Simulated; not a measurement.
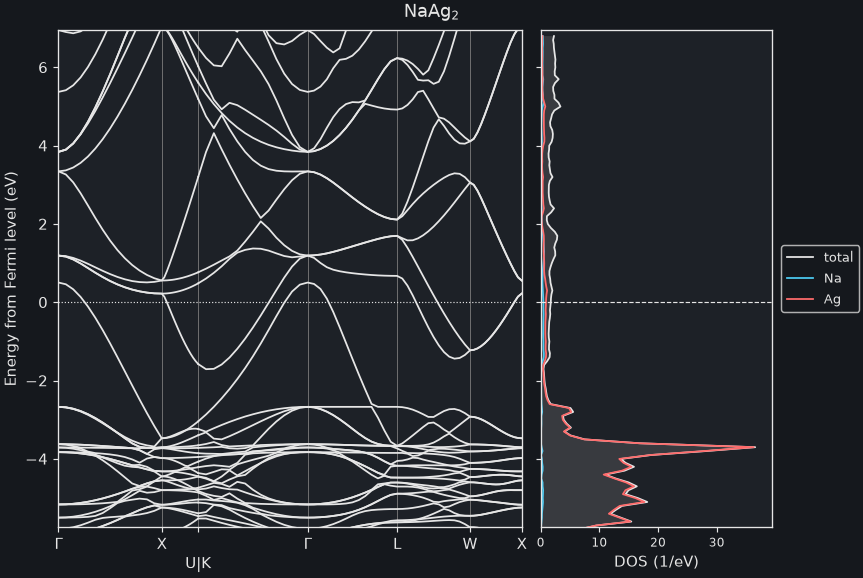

Band structure and density of states of NaAg₂, space group Fd-3m (No. 227), 6 atoms in the cell. Computed with an electronic-structure code: DFT PBEsol, scalar-relativistic, plane waves, PAW, no spin polarisation, 8×8×8 k mesh, 420 eV cutoff, Gaussian smearing of 0.1 eV. Energies are counted from the Fermi level. The partial curves are projected on Löwdin-orthogonalised atomic shells; they sum to less than the total at higher energies, where shells without a projector contribute.

A metal: 3 bands cross the Fermi level along this path. Bands cross the Fermi level on every line of the path. At Γ the nearest levels lie 2.67 eV below and 0.51 eV above the Fermi level. The density of states at the Fermi level is about 1.7 per eV and cell (mean within 0.25 eV), or 0.28 per atom.

Time and hardware: a run of the PBEsol single point behind this (6 atoms in its input) needed 72 s on one thread of Arm Neoverse V1, with a peak memory of 0.6 GiB. The host was shared, so the time is rough. The program was a development build.
